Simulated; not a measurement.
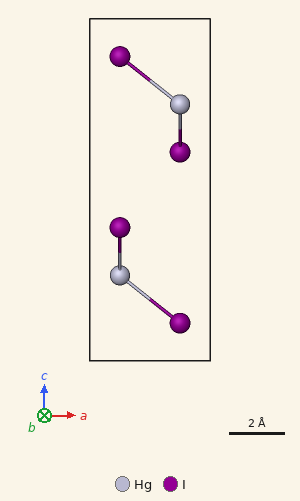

Starting frame of a dynamics run of a 6-atom cell of HgI2 (set up in P4_2/nmc). The picture is a ball-and-stick view of the simulation cell, seen along the b axis. Bonds to atoms that aren't drawn are left out.

The calculation used DFT, PAW plane waves, PBEsol.

The input:
```yaml
crystal:
  lattice:
    - [4.417727, 0.0, 0.0]
    - [0.0, 4.417727, 0.0]
    - [0.0, 0.0, 12.572831]
  atoms:
    - { symbol: Hg, position: [0.25, 0.75, 0.25] }
    - { symbol: Hg, position: [0.75, 0.25, 0.75] }
    - { symbol: I, position: [0.25, 0.25, 0.3898] }
    - { symbol: I, position: [0.25, 0.25, 0.8898] }
    - { symbol: I, position: [0.75, 0.75, 0.6102] }
    - { symbol: I, position: [0.75, 0.75, 0.1102] }
kpoints:
  mp_grid: { grid: [3, 3, 2] }
magnetization:
  spin_polarized: false
scf:
  occupations: { method: fermi_dirac, width: 0.05 }
hamiltonian:
  pseudopotentials: { kind: paw }
  xc: pbesol
basis:
  ecutwfc: 420
md:
  timestep: 3.0
  n_steps: 20
  ensemble: nvt_langevin
  temperature: 300.0
  initial_velocities: maxwell_boltzmann
  seed: 484014
```

Run as
```bash
dft run input.yaml --threads 2 --pin off --max-ram 2560MiB --backend cpu --events-out ev --progress --plain --runs-dir out
```

Q: Predict how the run goes.

A: The mean temperature in the second half is 247 K (standard deviation 20 K). The potential energy still changes at the end, so equilibrium isn't shown. The potential energy in the second half lies on average 12.3 meV per atom above the first frame. In the second half of the run the atoms are, in the root-mean-square, this far from where they began (common drift taken out): I 0.10 Å, Hg 0.06 Å. The run lasts only 60 fs, too short to tell vibration from diffusion.

Along the run:

| time (fs) | potential energy (meV/atom) | T (K) |
| --- | --- | --- |
| 0.0 | 0.0 | 250 |
| 6.0 | 0.2 | 254 |
| 12.0 | 1.1 | 294 |
| 18.0 | 2.5 | 261 |
| 24.0 | 4.4 | 314 |
| 30.0 | 6.5 | 290 |
| 36.0 | 8.7 | 227 |
| 42.0 | 11.0 | 241 |
| 48.0 | 13.5 | 253 |
| 54.0 | 15.9 | 235 |
| 60.0 | 18.2 | 264 |

The paths of the atoms, magnified 5 times:

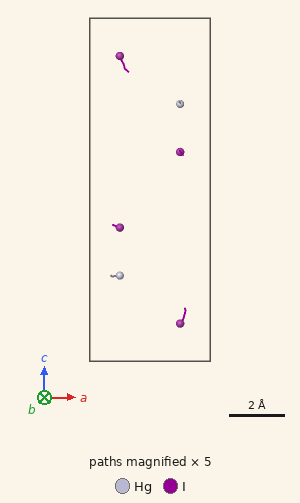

The run behind this (6 atoms in its input) took 34 s of wall time on 2 threads of AMD EPYC 9R45 (Zen 5). The host was shared, and the program was a development build.
